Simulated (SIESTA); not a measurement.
# Energy of W$_{2}$N$_{3}$ along an even scaling of the cell

System: W$_{2}$N$_{3}$ (10 atoms in the cell).
Method: Kohn-Sham DFT of a periodic cell, LDA, PseudoDojo 0.4 standard, converted to PSML, no spin polarisation (SIESTA 5.4.2).

The 7 runs differ only in the geometry, by an even scaling of the cell at fixed fractional positions. The structure derives from a Materials Project entry.

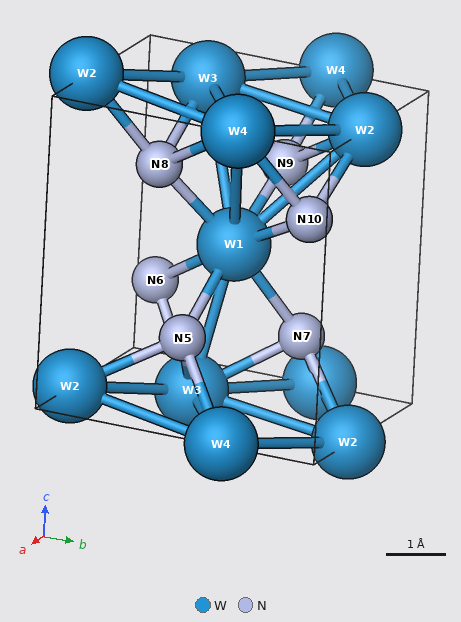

Figure 1. The structure of run 4 (ball-and-stick view of the cell of the calculation, seen slightly off an axis; atoms are numbered from 1 in the order of the input). An atom can appear more than once, as a periodic image.

**Input of run 4**
```
SystemName                      W2N3
SystemLabel                     W2N3
NumberOfSpecies                 2
NumberOfAtoms                   10
%block ChemicalSpeciesLabel
  1  74 W
  2   7 N
%endblock ChemicalSpeciesLabel

LatticeConstant                 1.0 Ang
%block LatticeVectors
     2.5016804927    -4.3058397411     0.0000000000
     2.5016804927     4.3058397411     0.0000000000
    -1.6846897359     0.0000000000     5.0804825965
%endblock LatticeVectors
AtomicCoordinatesFormat         Fractional
%block AtomicCoordinatesAndAtomicSpecies
     0.5081610000     0.5081610000     0.5213912300  1  W
     0.6693099000     0.0063762900     0.0090724000  1  W
     0.3225142000     0.3225142000     0.9842851500  1  W
     0.0063762900     0.6693099000     0.0090724000  1  W
     0.7358704200     0.4195625400     0.2505613500  2  N
     0.0963264300     0.0963264300     0.2529286900  2  N
     0.4195625400     0.7358704200     0.2505613500  2  N
     0.5880159800     0.2550140300     0.7471312300  2  N
     0.2550140300     0.5880159800     0.7471312300  2  N
     0.9061862100     0.9061862100     0.7498649500  2  N
%endblock AtomicCoordinatesAndAtomicSpecies

%block kgrid.MonkhorstPack
    5   0   0  0.0
    0   5   0  0.0
    0   0   4  0.0
%endblock kgrid.MonkhorstPack
XC.Functional                   LDA
XC.Authors                      PW92
PAO.BasisSize                   DZP
PAO.EnergyShift                 0.003 Ry
Mesh.Cutoff                     800 Ry
OccupationFunction              FD
ElectronicTemperature           0.05 eV
MaxSCFIterations                120
SCF.MustConverge                false
SCF.Mixer.Method                Pulay
SCF.Mixer.Weight                0.25
SCF.Mixer.History               8
SCF.DM.Tolerance                5.0e-05
SCF.H.Tolerance                 1.0e-03 eV
WriteForces                     true
Charge.Mulliken                 end
%block PAO.Basis
  W 5
  n=5 0 2
    3.045 0.000
  n=6 0 2
    7.565 0.000
  n=5 1 2
    3.655 0.000
  n=6 1 1
    7.565
  n=5 2 2
    6.615 0.000
%endblock PAO.Basis
```

Command:
```bash
siesta W2N3.fdf > W2N3.out 2>&1
```

Run 2 differs from it as follows:
```diff
-     2.5016804927    -4.3058397411     0.0000000000
-     2.5016804927     4.3058397411     0.0000000000
-    -1.6846897359     0.0000000000     5.0804825965
+     2.4678698549    -4.2476455839     0.0000000000
+     2.4678698549     4.2476455839     0.0000000000
+    -1.6619208673     0.0000000000     5.0118190092
```

**Results, with one run withheld**

```tsv
run	volume per atom (Å³)	free energy per atom, from the lowest run given (meV)	pressure (GPa)
1	10.289	36.00	22.01
2	10.507	?	?
3	10.726	0.81	4.40
4	10.945	0.00	−3.06
5	11.164	8.86	−9.76
6	11.383	26.37	−15.75
7	11.602	51.65	−21.13
```

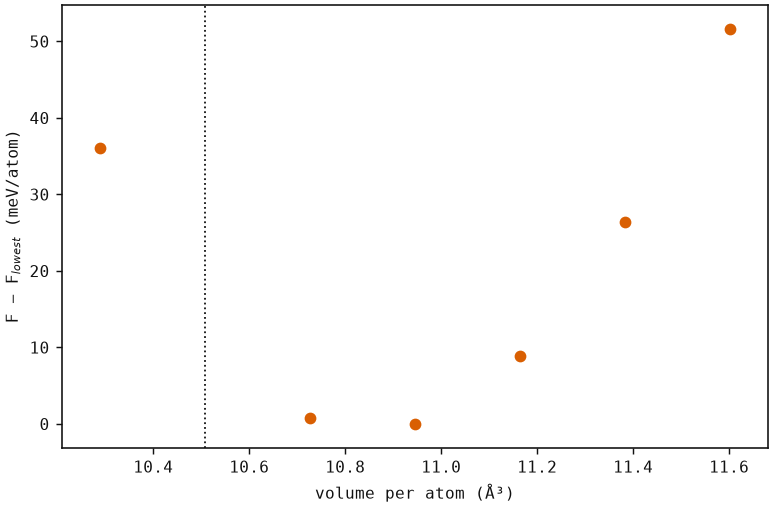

Figure 2. Free energy per atom of the runs given; the dotted line marks run 2.

Estimate the energy of run 2 from the others.

A cubic polynomial in V^(−2/3) (the Birch–Murnaghan form), fitted to the 6 runs given, misses them by at most 0.01 meV per atom. With x = V^(−2/3) − 0.20213 Å⁻², it reads F = 1.4794 − 2524 x + 6.6761e+05 x² + 8.1271e+05 x³ (meV per atom). At run 2 it gives 12.43 meV per atom, and the run itself gives 12.40. The slope of the fit gives a pressure −dF/dV of 12.76 GPa there, and the run prints 12.73 GPa. The fit has its minimum at 10.852 Å³ per atom, where V d²F/dV² gives 367 GPa. Cell shape and fractional positions are held, so this is the stiffness under even scaling; the relaxed bulk modulus wasn't computed.

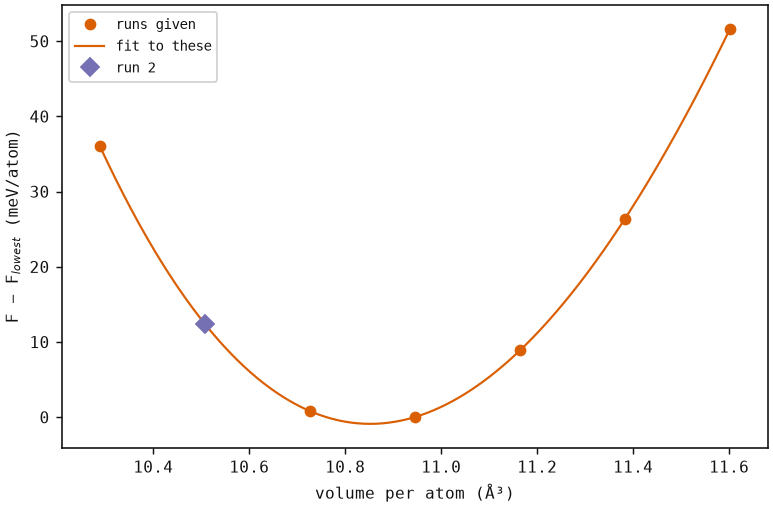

Figure 3. The fit and the withheld run.

**Some lines of the output (run 2)**
```
[...]
outcell: Cell volume (Ang**3)        :    105.0742
stepf: Fermi-Dirac step function
siesta: Etot    =     -9916.056910
siesta: FreeEng =     -9916.058251
        iscf     Eharris(eV)        E_KS(eV)     FreeEng(eV)     dDmax    Ef(eV) dHmax(eV)
siesta: E_KS(eV) =            -9957.9124
siesta: E_KS - E_eggbox =     -9957.9124
siesta: Etot    =     -9957.912450
siesta: FreeEng =     -9957.915095
siesta:         Fermi =      -4.782679
siesta: Cell volume =        105.074154 Ang**3
    Orbital volume contribution        =           6.889858 eV
```

Notes: Points of doubt noted for this run: mulliken charges of long orbitals. Spin–orbit coupling is left out, which matters for W. With a small basis of atomic orbitals these values can differ much from converged plane-wave results.

Run times: 7 timed runs behind this (LDA single point; inputs of 10 atoms) needed 2.1 to 2.6 min of wall time each (median 2.4 min), on one thread of Intel Xeon 6975P-C (Granite Rapids). Launch command of the longest: `siesta < W2N3.fdf > W2N3.out 2>&1`. The hosts were shared with other jobs, which can slow a run.
